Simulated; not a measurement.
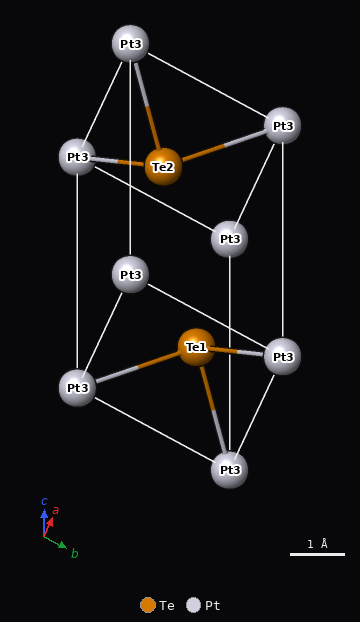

The structure as given in the input (ball-and-stick view of the cell of the calculation, seen at an oblique angle; atoms are numbered from 1 in the order of the input).

## Two runs on PtTe2

System: PtTe2 (P-3m1, 3 atoms in the cell).
Method of the first run: DFT, PBE, plane waves, PAW, Ueff = 2 eV on Pt d, no spin polarisation.

The structure derives from an entry of the Crystallography Open Database. Text and figures count atoms from 1; the logs count them from 0 in places.

The input, the first run:
```yaml
crystal:
  lattice:
    - [4.0179999686, 0.0, 0.0]
    - [-2.0089999843, 3.4796900453, 0.0]
    - [0.0, 0.0, 5.212]
  atoms:
    - { symbol: Te, position: [0.3333333333, 0.6666666667, 0.25] }
    - { symbol: Te, position: [0.6666666667, 0.3333333333, 0.75] }
    - { symbol: Pt, position: [0.0, 0.0, 0.0] }
kpoints:
  mp_grid: { grid: [10, 10, 7] }
  band_path:
    path:
      - [0.0, 0.0, 0.0]
      - [0.5, 0.0, 0.0]
      - [0.3333333333, 0.3333333333, 0.0]
      - [0.0, 0.0, 0.0]
      - [0.0, 0.0, 0.5]
      - [0.5, 0.0, 0.5]
      - [0.3333333333, 0.3333333333, 0.5]
      - [0.0, 0.0, 0.5]
      - [0.5, 0.0, 0.5]
    npoints: 14
scf:
  occupations: { method: fermi_dirac, width: 0.08 }
hamiltonian:
  xc: pbe
  pseudopotentials: { kind: paw }
  hubbard: { sites: [{ species: Pt, l: d, u_eff: 2.0 }], double_counting: fll }
output:
  forces: true
  stress: true
  eigenvalues: true
  efg: { contact_densities: true }
  populations: true
```

Command:
```bash
dft run input.yaml --threads 1 --pin off --max-ram 4096MiB --backend cpu --events-out ev --progress --plain --runs-dir out
```

Hardware: 1 thread of Arm Neoverse V2, 24 GiB of memory available, shared host.

Output, shortened to warnings, some set-up lines, iterations and results (the first run):
```
Basis set: ecut = 420 eV, 1409 PW (Γ), exchange–correlation on 54×54×72 points (8 copies of the dense FFT grid, shifted against one another)
Symmetry: 12 space group operations
k-points: 80 of 700
Initial density: superposition of atomic densities (chi_scale 0.1, normalization cell, long waves of neutral atoms under a Hubbard term (reshape's long-wave potential 0.01 eV rms, cloud 2.74 Å wide))
[...]
SCF iter   1: F=—  HF=-26483.657054 eV  |F-HF|=—  |Δ(HF+E_count)|=         —  Δρ=6.34e-2  dr2=3.31e0  ethr=3.10e-3  ⟨swp⟩=6.3  Hψ=10270  notcnv=0
SCF iter   2: F=—  HF=-26483.128320 eV  |F-HF|=—  |Δ(HF+E_count)|=   5.29e-1  Δρ=1.85e-2  dr2=1.19e-1  ethr=3.10e-3  ⟨swp⟩=2.3  Hψ=4102  notcnv=0
SCF iter   3: F=—  HF=-26483.146115 eV  |F-HF|=—  |Δ(HF+E_count)|=   1.78e-2  Δρ=9.31e-3  dr2=3.77e-2  ethr=2.37e-4  ⟨swp⟩=2.0  Hψ=2873  notcnv=0
SCF iter   4: F=—  HF=-26483.152123 eV  |F-HF|=—  |Δ(HF+E_count)|=   6.01e-3  Δρ=1.94e-3  dr2=2.78e-3  ethr=7.54e-5  ⟨swp⟩=1.0  Hψ=2400  notcnv=0
SCF iter   5: F=—  HF=-26483.152524 eV  |F-HF|=—  |Δ(HF+E_count)|=   4.01e-4  Δρ=4.62e-4  dr2=2.20e-4  ethr=5.56e-6  ⟨swp⟩=2.5  Hψ=3462  notcnv=0
SCF iter   6: F=—  HF=-26483.152580 eV  |F-HF|=—  |Δ(HF+E_count)|=   5.62e-5  Δρ=1.72e-4  dr2=3.11e-5  ethr=4.39e-7  ⟨swp⟩=2.9  Hψ=4176  notcnv=0
SCF iter   7: F=—  HF=-26483.152605 eV  |F-HF|=—  |Δ(HF+E_count)|=   2.54e-5  Δρ=5.05e-5  dr2=2.91e-6  ethr=6.23e-8  ⟨swp⟩=2.0  Hψ=3282  notcnv=0
SCF iter   8: F=—  HF=-26483.152606 eV  |F-HF|=—  |Δ(HF+E_count)|=   4.22e-7  Δρ=1.31e-5  dr2=1.41e-7  ethr=5.81e-9  ⟨swp⟩=2.0  Hψ=3283  notcnv=0
SCF iter   9: F=-26483.152606 eV  HF=-26483.152606 eV  |F-HF|=1.28e-9  |Δ(HF+E_count)|=   3.43e-8  Δρ=2.90e-6  dr2=6.56e-9  ethr=2.00e-10  ⟨swp⟩=6.2  Hψ=9642  notcnv=0
SCF 1 converged in 9 iterations: F = -26483.152606 eV  dr2 = 6.56e-9
NSCF: frozen V_eff on 113 k-points
SCF converged after 9 iterations
Free energy (F): -26483.152606 eV
Harris-Foulkes:  -26483.152606 eV  (|F-HF|=1.28e-9)
Internal energy: -26483.126758 eV  (E = F + TS)
E sigma→0 (E₀):  -26483.139682 eV
Entropy (-TS):   -0.025848 eV (-8.616 meV/atom)
Fermi energy:    13.921732 eV
--- Per-component energies (eV) ---
  E_band       = -697.935148
  E_kinetic    = 1004.933902
  E_local      = -4561.827672  (includes V_loc(G=0)·N_el)
  E_nonlocal   = -420.925386
  E_hartree    = 2426.006473
  E_xc         = -512.960558
  E_vxc        = -514.667106  (∫ρ·V_xc dr)
  E_hubbard    = 0.806089  (on-site DFT+U / exact-exchange correction)
  E_vhub       = -7.401894  (the Hubbard potential's part of the band-sum identity)
  E_paw        = -18779.741520  (= ΣΔE_a)
  E_vpaw       = -1050.056557  (= ΣTr[D̂ρ^β])
  E_aug_tail   = -0.000135  (compensation charges beyond the density's cutoff)
  E_ewald      = -5639.417950
  E_smearing   = -0.025848  (= −TS)
  E_closure    = 0.000000  (closes the sum)
  Σ components = -26483.152606   (vs F -26483.152606, Δ=0.00e0)
--- Forces (eV/Å), atoms counted from 1 ---
  atom   1  Te     0.00000000    -0.00000000     0.95956934
  atom   2  Te    -0.00000000     0.00000000    -0.95956934
  atom   3  Pt    -0.00000000    -0.00000000     0.00000000
  max |Σ_I F_I| component: 1.11e-16 eV/Å
--- Stress (GPa, compression-positive) ---
        8.438574      -0.000000      -0.000000
       -0.000000       8.438574       0.000000
       -0.000000       0.000000       6.677292
  P = ⅓ Tr σ = 7.8515 GPa (78.515 kbar)
--- PAW observables at the nuclei: V_zz in 10²¹ V/m², potentials from the cell's mean, atoms counted from 1 ---
  atom   1  Te V_zz =    -1.034523   η = 0.0000   by run symmetry: allowed
            electrostatic potential = -8652.961882 V   contact ρ = 1468754.654957 e/Å³
  atom   2  Te V_zz =    -1.034523   η = 0.0000   by run symmetry: allowed
            electrostatic potential = -8652.961882 V   contact ρ = 1468754.654957 e/Å³
  atom   3  Pt V_zz =    +7.209743   η = 0.0000   by run symmetry: allowed
            electrostatic potential = -16116.984235 V   contact ρ = 12084521.594384 e/Å³
Occupation matrices written to [file]
--- Löwdin populations: 3 sites ---
  site symbol       q [e]
     0     Te     15.9507
     1     Te     15.9507
     2     Pt     17.8392
  spilling = 0.005186 (of n_electrons = 50.000000)
```

The input of the second run differs as follows (lines with − go, lines with + come):
```diff
-  hubbard: { sites: [{ species: Pt, l: d, u_eff: 2.0 }], double_counting: fll }
+  bader: true
+  dos: { projected: true, de: 0.2, e_range: [-14, 8] }
+  write_density: true
+  write_potential: true
+  elf: true
+  volumetric_format: npy
```

Predict how the results change.

The total energies belong to different models, so their difference says nothing on which is more stable or more accurate. The largest force goes from 0.960 to 0.939 eV/Å. The SCF takes 6 iterations against 9. On the same kind of shared host the second run took about 2.2 times as long. The two runs start from different initial densities, which also moves the count.

Output, shortened to warnings, some set-up lines, iterations and results (the second run):
```
Basis set: ecut = 420 eV, 1409 PW (Γ), exchange–correlation on 54×54×72 points (8 copies of the dense FFT grid, shifted against one another)
Symmetry: 12 space group operations
k-points: 80 of 700
Initial density: superposition of atomic densities (neutral atoms: chi_scale 0, normalization atom), corrected by the library's trained network
[...]
SCF iter   1: F=—  HF=-26483.982783 eV  |F-HF|=—  |Δ(HF+E_count)|=         —  Δρ=2.47e-3  dr2=5.20e-3  ethr=1.77e-3  ⟨swp⟩=6.3  Hψ=10408  notcnv=0
SCF iter   2: F=—  HF=-26483.983983 eV  |F-HF|=—  |Δ(HF+E_count)|=   1.20e-3  Δρ=1.97e-3  dr2=4.59e-3  ethr=1.04e-5  ⟨swp⟩=2.0  Hψ=5299  notcnv=0
SCF iter   3: F=—  HF=-26483.982492 eV  |F-HF|=—  |Δ(HF+E_count)|=   1.49e-3  Δρ=3.01e-4  dr2=6.81e-5  ethr=9.18e-6  ⟨swp⟩=2.0  Hψ=4083  notcnv=0
SCF iter   4: F=—  HF=-26483.982489 eV  |F-HF|=—  |Δ(HF+E_count)|=   3.43e-6  Δρ=5.68e-5  dr2=1.31e-6  ethr=1.36e-7  ⟨swp⟩=2.0  Hψ=4094  notcnv=0
SCF iter   5: F=-26483.982492 eV  HF=-26483.982492 eV  |F-HF|=6.17e-8  |Δ(HF+E_count)|=   3.42e-6  Δρ=1.02e-5  dr2=5.48e-8  ethr=2.61e-9  ⟨swp⟩=2.0  Hψ=3320  notcnv=0
SCF iter   6: F=-26483.982492 eV  HF=-26483.982492 eV  |F-HF|=1.26e-9  |Δ(HF+E_count)|=   8.39e-8  Δρ=2.06e-6  dr2=2.53e-9  ethr=1.10e-10  ⟨swp⟩=7.8  Hψ=16675  notcnv=0
SCF 1 converged in 6 iterations: F = -26483.982492 eV  dr2 = 2.53e-9
NSCF: frozen V_eff on 113 k-points
SCF converged after 6 iterations
Free energy (F): -26483.982492 eV
Harris-Foulkes:  -26483.982492 eV  (|F-HF|=1.26e-9)
Internal energy: -26483.956847 eV  (E = F + TS)
E sigma→0 (E₀):  -26483.969670 eV
Entropy (-TS):   -0.025645 eV (-8.548 meV/atom)
Fermi energy:    14.017434 eV
--- Per-component energies (eV) ---
  E_band       = -694.005665
  E_kinetic    = 1003.807695
  E_local      = -4557.057600  (includes V_loc(G=0)·N_el)
  E_nonlocal   = -421.449440
  E_hartree    = 2422.471697
  E_xc         = -512.871122
  E_vxc        = -514.553990  (∫ρ·V_xc dr)
  E_paw        = -18779.439991  (= ΣΔE_a)
  E_vpaw       = -1049.697135  (= ΣTr[D̂ρ^β])
  E_aug_tail   = -0.000136  (compensation charges beyond the density's cutoff)
  E_ewald      = -5639.417950
  E_smearing   = -0.025645  (= −TS)
  E_closure    = -0.000000  (closes the sum)
  Σ components = -26483.982492   (vs F -26483.982492, Δ=0.00e0)
--- Forces (eV/Å), atoms counted from 1 ---
  atom   1  Te     0.00000000     0.00000000     0.93872223
  atom   2  Te    -0.00000000     0.00000000    -0.93872223
  atom   3  Pt     0.00000000     0.00000000     0.00000000
  max |Σ_I F_I| component: 2.22e-16 eV/Å
--- Stress (GPa, compression-positive) ---
        8.339714      -0.000000       0.000000
       -0.000000       8.339714       0.000000
        0.000000       0.000000       6.900107
  P = ⅓ Tr σ = 7.8598 GPa (78.598 kbar)
--- PAW observables at the nuclei: V_zz in 10²¹ V/m², potentials from the cell's mean, atoms counted from 1 ---
  atom   1  Te V_zz =    -2.206720   η = 0.0000   by run symmetry: allowed
            electrostatic potential = -8653.040579 V   contact ρ = 1468753.133162 e/Å³
  atom   2  Te V_zz =    -2.206720   η = 0.0000   by run symmetry: allowed
            electrostatic potential = -8653.040579 V   contact ρ = 1468753.133162 e/Å³
  atom   3  Pt V_zz =    +7.210592   η = 0.0000   by run symmetry: allowed
            electrostatic potential = -16116.554710 V   contact ρ = 12084554.262136 e/Å³
--- Löwdin populations: 3 sites ---
  site symbol       q [e]
     0     Te     15.9732
     1     Te     15.9732
     2     Pt     17.7842
  spilling = 0.005389 (of n_electrons = 50.000000)
--- Bader charges: 3 sites ---
  site symbol  charge [e]  shift [e]
     0     Te      0.2596     0.0006
     1     Te      0.2596     0.0006
     2     Pt     -0.5192     0.0012
  estimated error of the sums over rays = 2.7e-4 e
```

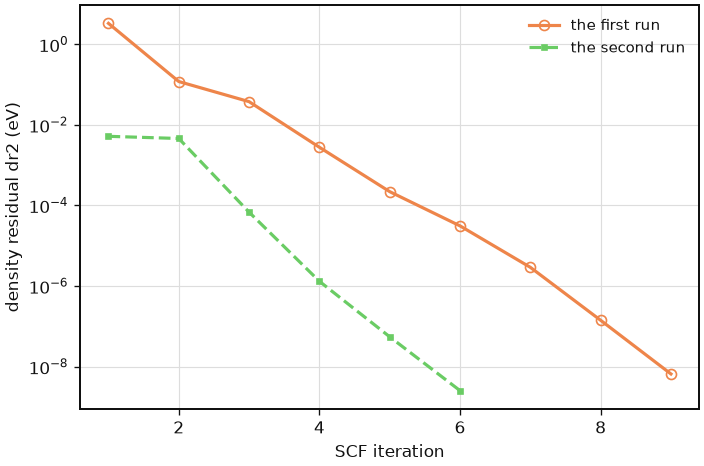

Convergence of the two runs: density residual dr2 against the SCF iteration. The first run takes 9 iterations in all, and the second run takes 6.

The two runs side by side:

| quantity | the first run | the second run |
| --- | --- | --- |
| outcome | converged | converged |
| free energy per atom (eV) | −8827.7175 | −8827.9942 |
| energy per atom, smearing taken to zero (eV) | −8827.7132 | −8827.9899 |
| pressure (GPa) | 7.85 | 7.86 |
| largest force (eV/Å) | 0.960 | 0.939 |
| SCF iterations | 9 | 6 |
| irreducible k-points | 80 | 80 |
| plane waves at Γ | 1409 | 1409 |
| wall time (shared host) | 16 s | 37 s |

For both runs: Warnings: the field gradients leave out spin–orbit coupling. Spin–orbit coupling is left out, which matters for Pt. The cell is under a pressure of 7.9 GPa at this level, so it is not at its volume of zero pressure.
